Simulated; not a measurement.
# Single-point calculation, with input and output: MoS$_{2}$

MoS$_{2}$ (P6₃/mmc, 6 atoms in the cell), computed with DFT PBE, scalar-relativistic, plane waves, PAW, no spin polarisation.

The structure derives from a Materials Project entry. It belongs to a series of runs on one base structure; here: band edges and mean potential of the bulk.

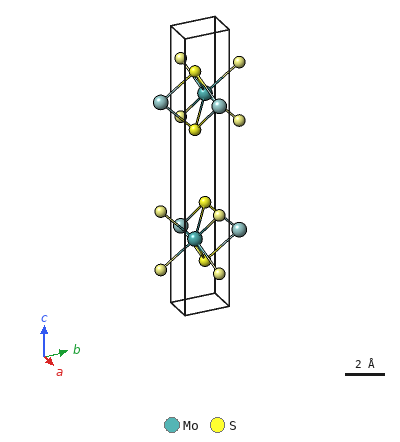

**Figure 1.** The input geometry (ball-and-stick view of the cell of the calculation, seen slightly off an axis; neighbours outside the cell are drawn fainter). Near neighbours in the crystal (not all of them lie inside the picture): Mo has 6 S at 2.41 Å; S has 3 Mo at 2.41 Å.

### Input file
```yaml
crystal:
  lattice:
    - [3.1850687599, 2.9e-09, 0.0]
    - [-1.5925343825, 2.7583504575, 0.0]
    - [0.0, 0.0, 14.8079933817]
  atoms:
    - { symbol: Mo, position: [0.6666666667, 0.3333333333, 0.25] }
    - { symbol: Mo, position: [0.3333333333, 0.6666666667, 0.75] }
    - { symbol: S, position: [0.6666666667, 0.3333333333, 0.6444803399] }
    - { symbol: S, position: [0.3333333333, 0.6666666667, 0.3555196601] }
    - { symbol: S, position: [0.6666666667, 0.3333333333, 0.8555196601] }
    - { symbol: S, position: [0.3333333333, 0.6666666667, 0.1444803399] }
basis:
  ecutwfc: 420
kpoints:
  mp_grid: { grid: [12, 12, 2] }
  band_path: { path: [VBM, CBM], npoints: 2 }
hamiltonian:
  xc: pbe
scf:
  occupations: { method: gaussian, width: 0.02 }
output:
  forces: true
  stress: true
  eigenvalues: true
  write_density: true
  write_potential: true
  elf: true
  volumetric_format: npy
```

Run on 8 threads of Intel Xeon @ 2.50GHz (Skylake/Cascade Lake), 128 GiB of memory available, shared host.

Command:
```bash
dft run input.yaml --threads 8 --pin off --max-ram 28672MiB --backend cpu --events-out ev --progress --plain --runs-dir out
```

### Output
```
Engine: dft, x86_64-unknown-linux-gnu
Pseudopotentials: kind: paw
Pseudopotential: Mo, paw, valence charge 14, recommended cutoff 420 eV (normal), Mo.paw
Pseudopotential: S, paw, valence charge 6, recommended cutoff 420 eV (normal), S.paw
Functional definition: PBE
  parameter kappa = 0.804
  parameter beta = 0.06672455060314922
  exchange = pbe_x(kappa = kappa, mu = beta*pi^2/3)
  correlation = pbe_c(beta = beta)
Crystal: 6 atoms, lattice volume = 130.096 Å³
Basis set: ecut = 420 eV, 2581 PW (Γ), exchange–correlation on 48×48×200 points (8 copies of the dense FFT grid, shifted against one another)
Bands: 32, of which v1, the nominal top of the filled ones, is band 26 counted from 1 (25 counted from 0)
Symmetry: 24 space group operations
Space group: P63/mmc (ITA 194), of the structure as read, at distance tolerance 5.1e-5 Å
k-points: 38 of 288
Non-local potential: Mo, projectors of the file, l = 0: 3, l = 1: 2, l = 2: 2, l = 3: 1
Non-local potential: S, projectors of the file, l = 0: 2, l = 1: 2, l = 2: 2
PAW form: soft (Blöchl's): semilocal exchange-correlation on the pseudo side does not see the compensation charge
PAW one-centre angular grid: Mo, 590 points (default); XC on 64 Gauss nodes
PAW one-centre angular grid: S, 110 points (default); XC on 64 Gauss nodes
Initial density: superposition of atomic densities (neutral atoms: chi_scale 0, normalization atom), corrected by the library's trained network
Initial wavefunctions: pseudopotential atomic-orbital guess
Functional: x = pbe(κ = 0.804, μ = 0.2195149727645171), c = pbe(β = 0.06672455060314922)
SCF iter   1: F=—  HF=-13525.627549 eV  |F-HF|=—  |Δ(HF+E_count)|=         —  Δρ=4.97e-3  dr2=1.35e-2  ethr=1.77e-3  ⟨swp⟩=8.2  Hψ=6076  notcnv=0
preconditioner: auto → Resta (q_TF=auto, 2.342 Å⁻¹)  ε∞=7.5  [insulator: Δε(μ)=1.430 eV  Ē_g=7.650 eV  σ=0.020 eV  W_gap=1.00  n_scr=28 (ndim 8)  ℏωp=19.5 eV  f_vac=0.186  D(μ)=0.00/eV (n_scr^D=0)  ε∞_Penn≈7.5]
SCF iter   2: F=—  HF=-13525.636130 eV  |F-HF|=—  |Δ(HF+E_count)|=   8.58e-3  Δρ=2.82e-3  dr2=3.17e-3  ethr=2.59e-5  ⟨swp⟩=2.9  Hψ=2566  notcnv=0  defer=64
SCF iter   3: F=—  HF=-13525.640717 eV  |F-HF|=—  |Δ(HF+E_count)|=   4.59e-3  Δρ=1.12e-3  dr2=1.54e-3  ethr=6.10e-6  ⟨swp⟩=2.0  Hψ=1823  notcnv=0  defer=64
SCF iter   4: F=—  HF=-13525.641332 eV  |F-HF|=—  |Δ(HF+E_count)|=   6.14e-4  Δρ=1.32e-4  dr2=4.31e-5  ethr=2.95e-6  ⟨swp⟩=2.0  Hψ=1663  notcnv=0  defer=64
SCF iter   5: F=—  HF=-13525.641287 eV  |F-HF|=—  |Δ(HF+E_count)|=   4.44e-5  Δρ=5.64e-5  dr2=1.37e-5  ethr=8.29e-8  ⟨swp⟩=2.0  Hψ=1836  notcnv=0  defer=64
SCF iter   6: F=—  HF=-13525.641288 eV  |F-HF|=—  |Δ(HF+E_count)|=   6.05e-7  Δρ=1.79e-5  dr2=1.16e-6  ethr=2.63e-8  ⟨swp⟩=2.0  Hψ=1508  notcnv=0  defer=64
SCF iter   7: F=-13525.641289 eV  HF=-13525.641289 eV  |F-HF|=3.77e-8  |Δ(HF+E_count)|=   7.14e-7  Δρ=5.02e-6  dr2=4.97e-8  ethr=1.92e-10  ⟨swp⟩=12.2  Hψ=9495  notcnv=0
SCF 1 converged in 7 iterations: F = -13525.641289 eV  dr2 = 4.97e-8
  greatest PAW one-centre occupation: 0.998 electrons in one spin orbital (limit 2), on the Mo atom at site 1 (counted from 0), in its partial waves of l = 0
```

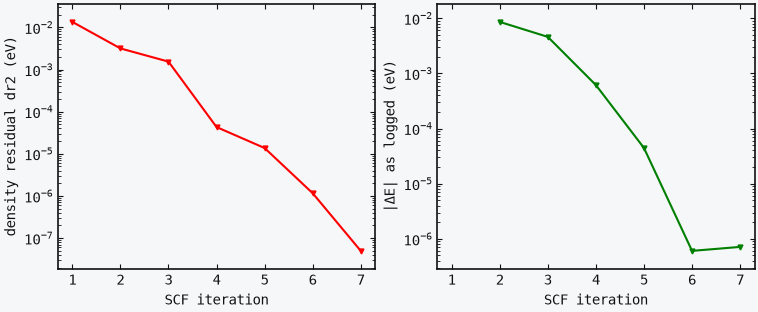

**Figure 2.** Convergence of the self-consistent field: density residual dr2 and size of the energy change against the SCF iteration. The residual falls at every step.

```
NSCF: frozen V_eff on 28 k-points
NSCF: frozen V_eff on 28 k-points
NSCF: frozen V_eff on 28 k-points
NSCF: frozen V_eff on 5 k-points
NSCF: frozen V_eff on 13 k-points
NSCF: frozen V_eff on 6 k-points
NSCF: frozen V_eff on 6 k-points
NSCF: frozen V_eff on 6 k-points
NSCF: frozen V_eff on 3 k-points
SCF converged after 7 iterations
Free energy (F): -13525.641289 eV
Harris-Foulkes:  -13525.641289 eV  (|F-HF|=3.77e-8)
Internal energy: -13525.641289 eV  (E = F + TS)
E sigma→0 (E₀):  -13525.641289 eV
Fermi energy:    8.314721 eV
--- Per-component energies (eV) ---
  E_band       = -459.271752
  E_kinetic    = 1309.798049
  E_local      = -5820.308541  (includes V_loc(G=0)·N_el)
  E_nonlocal   = 398.128855
  E_hartree    = 2384.179853
  E_xc         = -756.097970
  E_vxc        = -808.723287  (∫ρ·V_xc dr)
  E_paw        = -8802.940843  (= ΣΔE_a)
  E_vpaw       = -306.535765  (= ΣTr[D̂ρ^β])
  E_aug_tail   = 0.000085  (compensation charges beyond the density's cutoff)
  E_ewald      = -2238.400777
  E_smearing   = -0.000000  (= −TS)
  E_closure    = 0.000000  (closes the sum)
  Σ components = -13525.641289   (vs F -13525.641289, Δ=0.00e0)
--- Forces (eV/Å), atoms counted from 1 ---
  atom   1  Mo     0.00000000     0.00000000     0.00000000
  atom   2  Mo    -0.00000000    -0.00000000     0.00000000
  atom   3  S      0.00000000    -0.00000000    -0.00153438
  atom   4  S     -0.00000000     0.00000000     0.00153438
  atom   5  S      0.00000000    -0.00000000     0.00153438
  atom   6  S     -0.00000000     0.00000000    -0.00153438
  max |Σ_I F_I| component: 6.94e-18 eV/Å
--- Stress (GPa, compression-positive) ---
        0.001586      -0.000000       0.000000
       -0.000000       0.001586       0.000000
        0.000000       0.000000       0.011645
  P = ⅓ Tr σ = 0.0049 GPa (0.049 kbar)
--- Band table (eV; the first three rows and the last of 38) ---
  k-point 0: bands = ["-53.4902", "-53.4902", "-27.6249", "-27.6249", "-27.4206", "-27.4206", "-27.4206", "-27.4206", "-6.7033", "-6.6834", "-5.4071", "-5.3706", "1.7057", "1.8743", "4.7743", "4.7743", "4.7748", "4.7748", "5.3367", "5.8773", "5.8773", "5.8793", "5.8793", "5.9208", "7.1978", "7.5921", "10.1355", "10.1355", "10.1373", "10.1373", "10.3792", "10.3792"]
  k-point 1: bands = ["-53.4902", "-53.4902", "-27.6249", "-27.6249", "-27.4206", "-27.4206", "-27.4206", "-27.4206", "-6.6935", "-6.6935", "-5.3887", "-5.3887", "1.7870", "1.7870", "4.7746", "4.7746", "4.7746", "4.7746", "5.6003", "5.6003", "5.8783", "5.8783", "5.8783", "5.8783", "7.4268", "7.4268", "10.1363", "10.1363", "10.1363", "10.1363", "10.3845", "10.3845"]
  k-point 2: bands = ["-53.4878", "-53.4878", "-27.6200", "-27.6200", "-27.4459", "-27.4459", "-27.4263", "-27.4263", "-6.6013", "-6.5816", "-5.3646", "-5.3294", "1.8225", "1.9904", "4.5467", "4.5478", "4.8807", "4.8816", "4.9705", "5.2533", "5.7148", "5.7172", "6.1011", "6.3737", "7.1734", "7.5030", "9.9919", "10.0206", "10.0700", "10.1663", "10.2629", "10.2757"]
  k-point 37: bands = ["-53.4486", "-53.4486", "-27.6977", "-27.6977", "-27.6553", "-27.6553", "-27.5414", "-27.5414", "-4.5718", "-4.5718", "-4.4908", "-4.4908", "2.0002", "2.0002", "2.8142", "2.8142", "3.3325", "3.3325", "3.8374", "3.8374", "4.5246", "4.5246", "5.2410", "5.2410", "7.3638", "7.3638", "9.0380", "9.0380", "10.4406", "10.4406", "10.9059", "10.9059"]
```

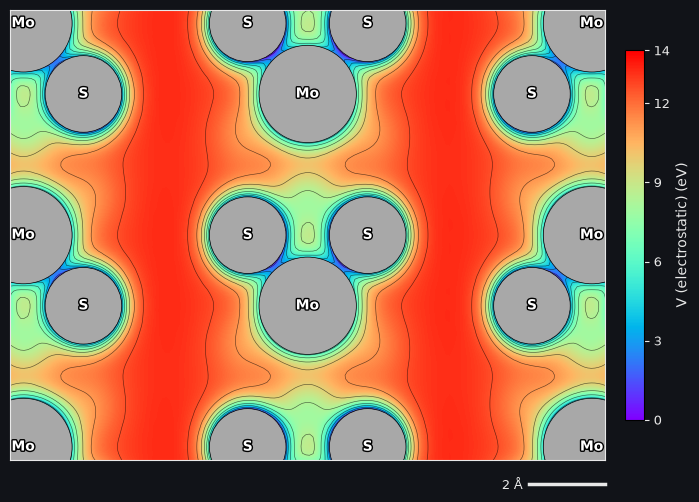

**Figure 3.** Electrostatic potential (local pseudopotential plus Hartree) felt by an electron on the (110) plane of the conventional cell. Grey discs, where drawn, cover atomic cores. The section cuts through Mo and S sites. Outside the cores the potential energy rises away from the atoms and is highest about 2.2 Å from the nearest atoms; outside the discs it spans about 13 eV, and its zero is arbitrary. The plotted fields are those of the smooth pseudo-waves, so they aren't physical inside the PAW spheres.

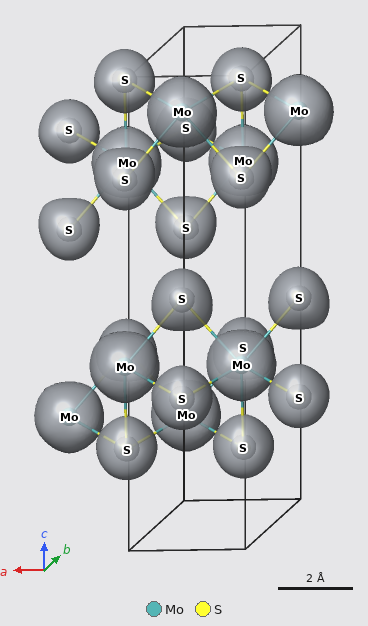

**Figure 4.** Isosurface of the valence charge density (pseudo) at 0.8 e/Å³ (grey), seen at an oblique angle. Sticks mark near contacts. The outline is the cell set on symmetry axes. At this value the density breaks into separate islands; it holds about 55 % of the electrons treated as valence (semicore included). It is pinched off along the Mo–S (2.41 Å) contacts. On the grid the lowest density along these lines, outside the cores, is 0.6 e/Å³ (Mo–S, 2.41 Å).

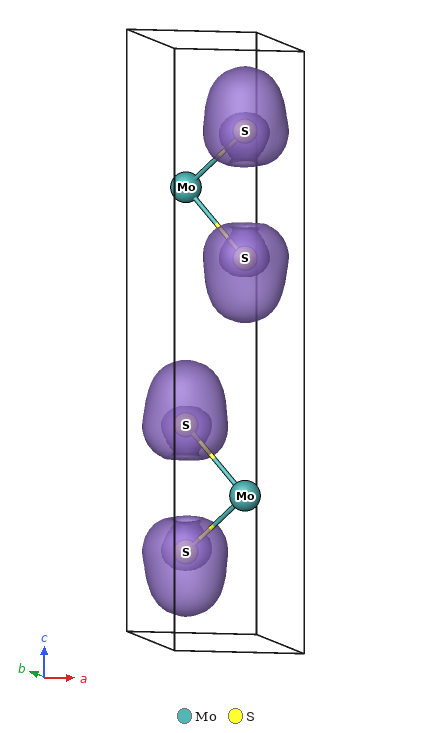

**Figure 5.** Isosurface of the electron localisation function at 0.75 (purple), seen slightly off an axis. Core shells and regions of very low density are left out. Sticks mark near contacts. The outline is the cell set on symmetry axes. Profiles from the grid: Mo–S (2.41 Å): the ELF is about 0.45 at the midpoint.

### Summary

| quantity | value |
| --- | --- |
| outcome | converged |
| space group (tolerance 0.01 Å) | P6₃/mmc (194) |
| electrons treated | 52 |
| free energy | −13525.6413 eV |
| Fermi energy | 8.315 eV |
| gap on the k-point mesh | 1.45 eV |
| gap on the band path | 1.45 eV |
| pressure | 0.00 GPa |
| largest force (length of the vector) | 0.002 eV/Å |
| wall time | 3.6 s (CPU time 23 s) |
| peak memory | 0.66 GiB |
